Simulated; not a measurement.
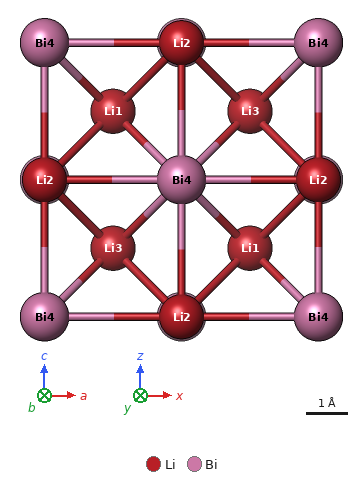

A scan of solid Li3Bi (Fm-3m): the cell is strained along z alone, with the atoms kept at their fractional coordinates. x, y and z are the Cartesian axes of the input. The picture shows the reference cell. Style: ball-and-stick. Shown: the conventional cell (4 times the calculation's cell), along the b axis. Lengths and directions refer to the drawn axes.

Computed with an electronic-structure code, DFT LDA, scalar-relativistic, plane waves, PAW. Set-up: plane-wave cutoff 420 eV; k-point mesh 10 × 10 × 10; occupations gaussian; smearing width 0.05 eV; no spin polarisation. Energies (free energies at the smearing named) are counted from the cell as listed in its source, which wasn't relaxed.

The input:
```yaml
crystal:
  lattice:
    - [0.0, 3.3454961995, 3.3454961995]
    - [3.3454961995, 0.0, 3.3454961995]
    - [3.3454961995, 3.3454961995, 0.0]
  atoms:
    - { symbol: Li, position: [0.75, 0.75, 0.75] }
    - { symbol: Li, position: [0.5, 0.5, 0.5] }
    - { symbol: Li, position: [0.25, 0.25, 0.25] }
    - { symbol: Bi, position: [0.0, 0.0, 0.0] }
basis:
  ecutwfc: 420
kpoints:
  mp_grid: { grid: [10, 10, 10] }
hamiltonian:
  xc: lda
scf:
  occupations: { method: gaussian, width: 0.05 }
output:
  forces: true
  stress: true
  eigenvalues: true
```

Command:
```bash
dft run input.yaml --threads 1 --pin off --max-ram 1228MiB --backend cpu --events-out ev --progress --plain --runs-dir out
```

**Predict the energy profile (the strain: −0.020, −0.015, −0.010, 0.000, 0.005, 0.015, 0.020).**

```
strain  E − E(ref) (meV/atom)
−0.020                   −3.8
−0.015                   −3.0
−0.010                   −2.1
 0.000                    0.0
 0.005                    1.2
 0.015                    3.9
 0.020                    5.4
```

The lowest computed point lies at the strain −0.02 (−3.8 meV/atom). The energy is still falling at the end of the range, so the minimum along this coordinate lies there or beyond. The unrelaxed reference is under a pressure of −2.0 GPa, which tilts the curve. The distortion takes the space group from Fm-3m to I4/mmm. At the strain −0.02 the cell of the drawing goes c 6.691 → 6.557 Å.

The computed profile:

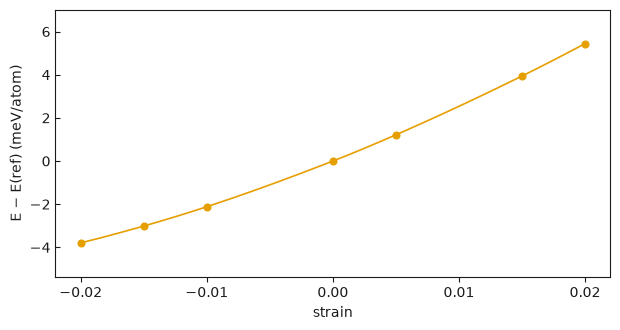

Timing: 7 of the runs behind this (LDA single point; inputs of 4 atoms) needed 5.1 to 7.9 s of wall time each (median 7.5 s), on one thread (processor not recorded). The program was a development build.
